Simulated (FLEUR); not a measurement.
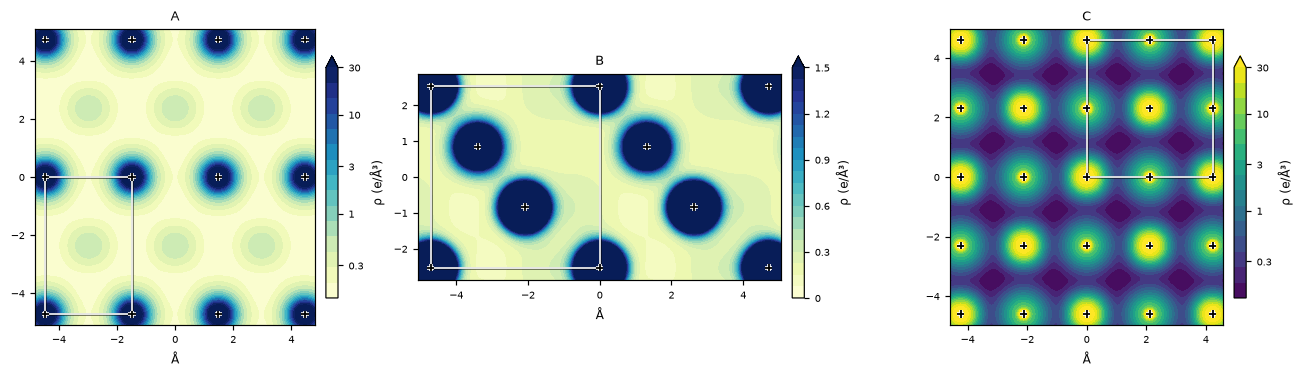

The electron density of 3 systems, each on a plane through atoms (crosses mark nuclei in the plane).

Theory: FLEUR MaX-R8.1 (later development tree), Kohn-Sham DFT of a periodic cell, PBEsol, all-electron.

System 1: Ge, the (010) plane of the conventional cell. Space group Cmcm; a cell that goes back to a database of computed crystals (as listed there, or changed since), not necessarily the ambient phase.

```yaml
crystal:
  lattice:
    - [2.97611, 0.00000, 0.00000]
    - [0.00000, 5.18938, 0.00000]
    - [0.00000, 0.00000, 4.72760]
  atoms:
    - { symbol: Ge, position: [0.00000, 0.66655, 0.75000] }
    - { symbol: Ge, position: [0.50000, 0.16655, 0.75000] }
    - { symbol: Ge, position: [0.00000, 0.33345, 0.25000] }
    - { symbol: Ge, position: [0.50000, 0.83345, 0.25000] }
```

System 2: Ti2O, the (110) plane of the conventional cell. Space group P-3m1; not relaxed (largest force 1.3 eV/Å).

```xyz
3
Lattice="2.9194 0.0000 0.0000 -1.4597 2.5283 0.0000 0.0000 0.0000 4.7130" Properties=species:S:1:pos:R:3 pbc="T T T"
Ti    0.0000    1.6855    3.3993
Ti    1.4597    0.8427    1.3137
O     0.0000    0.0000    0.0000
```

System 3: FeO, the (11̄0) plane of the conventional cell. Space group I4/mmm; a cell that goes back to a database of computed crystals (as listed there, or changed since), not necessarily the ambient phase; spin-polarised.

Match each panel to its system.

Answer. Panel A is system 1, Ge: the plane holds Ge. Ge–Ge (2.98 Å): the density is about 0.2 e/Å³ at the midpoint. Panel B is system 2, Ti2O: the plane holds Ti and O. Ti–O (2.14 Å): ρ at the midpoint is about 0.44 e/Å³. Panel C is system 3, FeO: the plane holds Fe and O. Fe–O (2.12 Å): ρ at the midpoint is about 0.44 e/Å³.

Wall time of the runs: PBEsol band structure (2 atoms), 89 s on one thread of Arm Neoverse V1; PBEsol single point (2 runs, 2 to 3 atoms), 2.8 to 6 min each on one thread of Arm Neoverse V2. Launch command of the longest: `inpgen -f crystal.txt -profile fastHighL; fleur_MPI`. This isn't a like-for-like benchmark. The hosts were shared, so the times are rough.
